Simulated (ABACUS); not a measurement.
**Geometry relaxation of Nb (part 2 of 2)**

Nb (Im-3m, 1 atom in the cell); Kohn-Sham DFT of a periodic cell, PBE, SG15 ONCV 1.2 PBE, no spin polarisation (ABACUS 3.10.1); cutoff 1360.57 eV, 10×10×10 k-mesh, fermi-dirac of 0.05 eV. The structure derives from an entry of the Crystallography Open Database.

Geometry of the input (Å; fractional positions):
```
-1.6640  1.6640  1.6640
1.6640  -1.6640  1.6640
1.6640  1.6640  -1.6640
Nb 0.0000  0.0000  0.0000
```

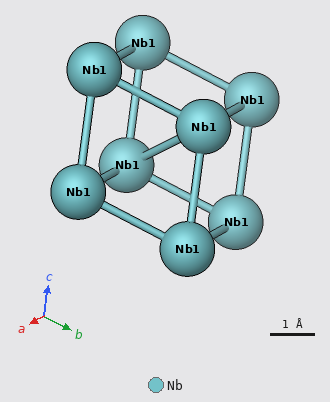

Fig. 1: The geometry at step 1 of the log (ball-and-stick view of the cell of the calculation, seen slightly off an axis; atoms are numbered from 1 in the order of the input).

### What the program printed, continued
```
                               nkstot now = 47
[... K-POINTS DIRECT COORDINATES: 47 rows ...]

           k-point number in this process = 47
       minimum distributed K point number = 47
[... stars of the k points ...]

[... K-POINTS CARTESIAN COORDINATES: 47 rows ...]

[... K-POINTS DIRECT COORDINATES: 47 rows ...]

 SETUP PLANE WAVES FOR WAVE FUNCTIONS
     energy cutoff for wavefunc (unit:Ry) = 100
              fft grid for wave functions = [ 36, 36, 36 ]
                    number of plane waves = 3367
                         number of sticks = 307

 PARALLEL PW FOR WAVE FUNCTIONS
     PROC   COLUMNS(POT)             PW
        1             77            842
        2             77            842
        3             77            842
        4             76            841
 --------------- sum -------------------
        4            307           3367

 SET NONLOCAL PSEUDOPOTENTIAL PROJECTORS
 max number of nonlocal projetors among all species is 6

 -------------------------------------------
 SELF-CONSISTENT
 -------------------------------------------

 SETUP SEARCHING RADIUS FOR PROGRAM TO SEARCH ADJACENT ATOMS
                  longest orb rcut (Bohr) = 7
   longest nonlocal projector rcut (Bohr) = 1.68
                     search radius (Bohr) = 17.4
              searching radius is (Bohr)) = 17.4
         searching radius unit is (Bohr)) = 1.89
                         PeriodicBoundary = 1
                        Radius(unit:lat0) = 9.19
                                   glayer = [ 5, 5, 5 ]
                             glayer_minus = [ 4, 4, 4 ]

Find the coordinate range of the input atom(unit:lat0).
                                  min_tau = [ -19.9, -19.9, -19.9 ]
                                  max_tau = [ 19.9, 19.9, 19.9 ]
                                BoxNumber = [ 9, 9, 9 ]

 SETUP EXTENDED REAL SPACE GRID FOR GRID INTEGRATION
                          real space grid = [ 36, 36, 36 ]
                 big cell numbers in grid = [ 12, 12, 12 ]
             meshcell numbers in big cell = [ 3, 3, 3 ]
                        extended fft grid = [ 19, 19, 19 ]
                dimension of extened grid = [ 51, 51, 51 ]
                            UnitCellTotal = 125
              Atom number in sub-FFT-grid = 1
    Local orbitals number in sub-FFT-grid = 26
                                ParaV.nnr = 15041
                                 init_chg = atomic

 LCAO ALGORITHM --------------- ION=   1  ELEC=   1--------------------------------

 Density error is 0.0541821681507
----------------------------------------------------------
     Energy           Rydberg                 eV
----------------------------------------------------------
 E_KohnSham     -114.1255650131      -1552.7579716472
 E_Harris       -115.4241191359      -1570.4257068793
 E_Fermi        1.3347864061         18.1607007358
----------------------------------------------------------

 LCAO ALGORITHM --------------- ION=   1  ELEC=   2--------------------------------

 Density error is 0.00823921473098
----------------------------------------------------------
     Energy           Rydberg                 eV
----------------------------------------------------------
 E_KohnSham     -114.1345857204      -1552.8807046667
 E_Harris       -114.0313292310      -1551.4758280560
 E_Fermi        1.3010586084         17.7018105063
----------------------------------------------------------

 LCAO ALGORITHM --------------- ION=   1  ELEC=   3--------------------------------

 Density error is 0.00283673316788
----------------------------------------------------------
     Energy           Rydberg                 eV
----------------------------------------------------------
 E_KohnSham     -114.1346601558      -1552.8817174119
 E_Harris       -114.1410843350      -1552.9691228541
 E_Fermi        1.3037564002         17.7385158467
----------------------------------------------------------

 LCAO ALGORITHM --------------- ION=   1  ELEC=   4--------------------------------

 Density error is 5.8838478921e-05
----------------------------------------------------------
     Energy           Rydberg                 eV
----------------------------------------------------------
 E_KohnSham     -114.1346603131      -1552.8817195532
 E_Harris       -114.1344520237      -1552.8788856301
 E_Fermi        1.3035689212         17.7359650638
----------------------------------------------------------

 LCAO ALGORITHM --------------- ION=   1  ELEC=   5--------------------------------

 Density error is 8.34100132393e-06
----------------------------------------------------------
     Energy           Rydberg                 eV
----------------------------------------------------------
 E_KohnSham     -114.1346603136      -1552.8817195592
 E_Harris       -114.1347802006      -1552.8833507064
 E_Fermi        1.3035736049         17.7360287893
----------------------------------------------------------

 LCAO ALGORITHM --------------- ION=   1  ELEC=   6--------------------------------

 Density error is 6.72313559244e-07
----------------------------------------------------------
     Energy           Rydberg                 eV
----------------------------------------------------------
 E_KohnSham     -114.1346603136      -1552.8817195594
 E_Harris       -114.1346656614      -1552.8817923202
 E_Fermi        1.3035706917         17.7359891525
----------------------------------------------------------

 LCAO ALGORITHM --------------- ION=   1  ELEC=   7--------------------------------

 Density error is 9.41237892106e-09
----------------------------------------------------------
     Energy           Rydberg                 eV
----------------------------------------------------------
 E_KohnSham     -114.1346603138      -1552.8817195626
 E_KS(sigma->0) -114.1340806764      -1552.8738331902
 E_Harris       -114.1346602740      -1552.8817190205
 E_band         -5.0283378356        -68.4140460327
 E_one_elec     -17.4042479758       -236.7969418755
 E_Hartree      15.1464211747        206.0776322836
 E_xc           -13.7618850138       -187.2400514089
 E_Ewald        -98.1137892240       -1334.9065858171
 E_entropy(-TS) -0.0011592749        -0.0157727448
 E_descf        0.0000000000         0.0000000000
 E_exx          0.0000000000         0.0000000000
 E_Fermi        1.3035705889         17.7359877538
----------------------------------------------------------

 charge density convergence is achieved
 final etot is -1552.8817196 eV
 EFERMI = 17.735987754 eV

 STATE ENERGY(eV) AND OCCUPATIONS    NSPIN == 1
 1/47 kpoint (Cartesian) = 0.0000 0.0000 0.0000 (528 pws)
       1       -36.6669     0.00200000
       2       -12.0019     0.00200000
       3       -12.0019     0.00200000
       4       -12.0019     0.00200000
       5        11.8443     0.00200000
       6        18.0912    1.64298e-06
       7        18.0912    1.64298e-06
       8        18.0912    1.64298e-06
       9        20.9611    1.94103e-31
      10        20.9611    1.94103e-31
      11        32.1542        0.00000

 2/47 kpoint (Cartesian) = 0.030146 -0.030146 0.0000 (526 pws)
       1       -36.6450      0.0240000
       2       -12.1351      0.0240000
       3       -12.0425      0.0240000
       4       -12.0030      0.0240000
       5        12.2398      0.0240000
       6        17.8501     0.00222166
       7        18.0192    8.29400e-05
       8        18.4750    9.15301e-09
       9        20.6370    1.52058e-27
      10        20.9743    1.79064e-30
      11        32.4725        0.00000

 3/47 kpoint (Cartesian) = 0.060292 -0.060292 0.0000 (526 pws)
       1       -36.5874      0.0240000
       2       -12.4742      0.0240000
       3       -12.1476      0.0240000
       4       -12.0058      0.0240000
       5        13.2368      0.0240000
       6        17.2823      0.0239973
       7        17.7092      0.0151394
       8        19.5803    2.29356e-18
       9        20.3703    3.15531e-25
      10        21.0489    4.02213e-31
      11        32.7112        0.00000

 4/47 kpoint (Cartesian) = 0.090439 -0.090439 0.0000 (523 pws)
       1       -36.5151      0.0240000
       2       -12.8755      0.0240000
       3       -12.2748      0.0240000
       4       -12.0095      0.0240000
       5        14.0872      0.0240000
       6        16.6758      0.0240000
       7        17.7912     0.00597633
       8        20.6407    1.41284e-27
       9        21.2345    9.82041e-33
      10        21.2470    7.66156e-33
      11        31.6000        0.00000

 5/47 kpoint (Cartesian) = 0.12058 -0.12058 0.0000 (527 pws)
       1       -36.4559      0.0240000
       2       -13.1879      0.0240000
       3       -12.3756      0.0240000
       4       -12.0126      0.0240000
       5        14.1386      0.0240000
       6        16.2419      0.0240000
       7        19.0026    2.39279e-13
       8        20.9879    1.36422e-30
       9        21.5171    3.45148e-35
      10        23.0583    1.41688e-48
      11        30.0837        0.00000

 6/47 kpoint (Cartesian) = 0.15073 0.15073 0.30146 (535 pws)
       1       -36.4331      0.0120000
       2       -13.3045      0.0120000
       3       -12.4136      0.0120000
       4       -12.0139      0.0120000
       5        14.0384      0.0120000
       6        16.0870      0.0120000
       7        19.9347    9.57599e-22
       8        20.9966    5.73053e-31
       9        21.6658    8.82434e-37
      10        23.9785    7.20512e-57
      11        29.4498        0.00000

[... levels at 41 further k points ...]

 correction force for each atom along direction 1 is -2.82971e-15
 correction force for each atom along direction 2 is 7.29831e-14
 correction force for each atom along direction 3 is 1.85595e-14
------------------------------------------------------------------------------------------
 TOTAL-FORCE (eV/Angstrom)
------------------------------------------------------------------------------------------
                       Nb1         0.0000000000         0.0000000000         0.0000000000
------------------------------------------------------------------------------------------

----------------------------------------------------------------
 TOTAL-STRESS (KBAR)
----------------------------------------------------------------
        -0.0728314640         0.0000000000         0.0000000000
         0.0000000000        -0.0728314640        -0.0000000000
         0.0000000000        -0.0000000000        -0.0728314640
----------------------------------------------------------------
 TOTAL-PRESSURE: -0.072831 KBAR

 --------------------------------------------
 !FINAL_ETOT_IS -1552.8817195625690601 eV
 --------------------------------------------
```

### File opt.log
```
                Step[ FC]          Energy          fmax
BFGSLineSearch:    0[  0]    -1552.880835       0.1809
BFGSLineSearch:    1[  2]    -1552.881720       0.0008
```

### Standard output
```
ABACUS v3.10.1

               Atomic-orbital Based Ab-initio Computation at UStc

%%%%%%%%%%%%%%%%%%%%%%%%%%%%%%%%%%%%%%%%%%%%%%%%%%%%%%%%%%%%%%%%%%%%%%%%%%%%%%%%%%%%%%%%%%%%%%%%%%%%%%%%%
 Warning: the number of valence electrons in pseudopotential > 5 for Nb: [Kr] 4d4 5s1
 Pseudopotentials with additional electrons can yield (more) accurate outcomes, but may be less efficient.
 If you're confident that your chosen pseudopotential is appropriate, you can safely ignore this warning.
%%%%%%%%%%%%%%%%%%%%%%%%%%%%%%%%%%%%%%%%%%%%%%%%%%%%%%%%%%%%%%%%%%%%%%%%%%%%%%%%%%%%%%%%%%%%%%%%%%%%%%%%%

 UNIFORM GRID DIM        : 36 * 36 * 36
 UNIFORM GRID DIM(BIG)   : 12 * 12 * 12
 ---------------------------------------------------------
 Self-consistent calculations for electrons
 ---------------------------------------------------------
 SPIN    KPOINTS         PROCESSORS  THREADS     NBASE
 1       47              4           4           26
 ---------------------------------------------------------
 Use Systematically Improvable Atomic bases
 ---------------------------------------------------------
 ELEMENT ORBITALS        NBASE       NATOM       XC
 Nb      3s2p2d1f-7au    26          1
 ---------------------------------------------------------
 Initial plane wave basis and FFT box
 ---------------------------------------------------------
 -------------------------------------------
 SELF-CONSISTENT :
 -------------------------------------------
 START CHARGE      : atomic
 ITER       ETOT/eV          EDIFF/eV         DRHO
 GE1     -1.55275797e+03   0.00000000e+00   5.4182e-02
 GE2     -1.55288070e+03  -1.22733020e-01   8.2392e-03
 GE3     -1.55288172e+03  -1.01274513e-03   2.8367e-03
 GE4     -1.55288172e+03  -2.14131464e-06   5.8838e-05
 GE5     -1.55288172e+03  -5.99148634e-09   8.3410e-06
 GE6     -1.55288172e+03  -2.34338500e-10   6.7231e-07
 GE7     -1.55288172e+03  -3.17304383e-09   9.4124e-09
----------------------------------------------------------------
 TOTAL-STRESS (KBAR)
----------------------------------------------------------------
        -0.0728314640         0.0000000000         0.0000000000
         0.0000000000        -0.0728314640        -0.0000000000
         0.0000000000        -0.0000000000        -0.0728314640
----------------------------------------------------------------
 TOTAL-PRESSURE: -0.072831 KBAR
```

### File mulliken.txt
```
 0
CALCULATE THE MULLIkEN ANALYSIS FOR EACH ATOM
 Total charge:	13
Decomposed Mulliken populations
0                             Zeta of Nb              Spin 1
s                                      0              1.9961
s                                      1              0.9049
s                                      2             -0.0212
SUM OVER M+Zeta                                       2.8799

pz                                     0              2.0005
px                                     0              2.0011
py                                     0              1.9998
SUM OVER M                                            6.0014
pz                                     1              0.0606
px                                     1              0.1463
py                                     1              0.0860
SUM OVER M                                            0.2929
SUM OVER M+Zeta                                       6.2944

dz^2                                   0              0.7489
dxz                                    0              0.8482
dyz                                    0              0.8042
dx^2-y^2                               0              0.6109
dxy                                    0              0.7358
SUM OVER M                                            3.7481
dz^2                                   1              0.0262
dxz                                    1             -0.0048
dyz                                    1             -0.0050
dx^2-y^2                               1              0.0249
dxy                                    1             -0.0468
SUM OVER M                                           -0.0056
SUM OVER M+Zeta                                       3.7425

fz^3                                   0              0.0085
fxz^2                                  0              0.0195
fyz^2                                  0              0.0090
fzx^2-zy^2                             0              0.0089
fxyz                                   0              0.0102
fx^3-3*xy^2                            0              0.0172
f3yx^2-y^3                             0              0.0100
SUM OVER M                                            0.0833
SUM OVER M+Zeta                                       0.0833

SUM OVER M+Zeta+L                                    13.0000

Total Charge on atom:                 Nb             13.0000
```

### Trajectory as extended XYZ (Å, eV, eV/Å), 2 frames, from step=0 to step=1
```
1
Lattice="-1.6640 1.6640 1.6640 1.6640 -1.6640 1.6640 1.6640 1.6640 -1.6640" Properties=species:S:1:pos:R:3:forces:R:3 step=0 energy=-1552.88083 pressure_GPa=-1.57
Nb    0.0000    0.0000    0.0000    0.0000   0.0000   0.0000
1
Lattice="-1.6586 1.6586 1.6586 1.6586 -1.6586 1.6586 1.6586 1.6586 -1.6586" Properties=species:S:1:pos:R:3:forces:R:3 step=1 energy=-1552.88172 pressure_GPa=-0.01
Nb    0.0000    0.0000    0.0000    0.0000   0.0000   0.0000
```

Hardware used: 4 MPI ranks of Intel Xeon Platinum 8488C (Sapphire Rapids). The host was shared with other jobs.
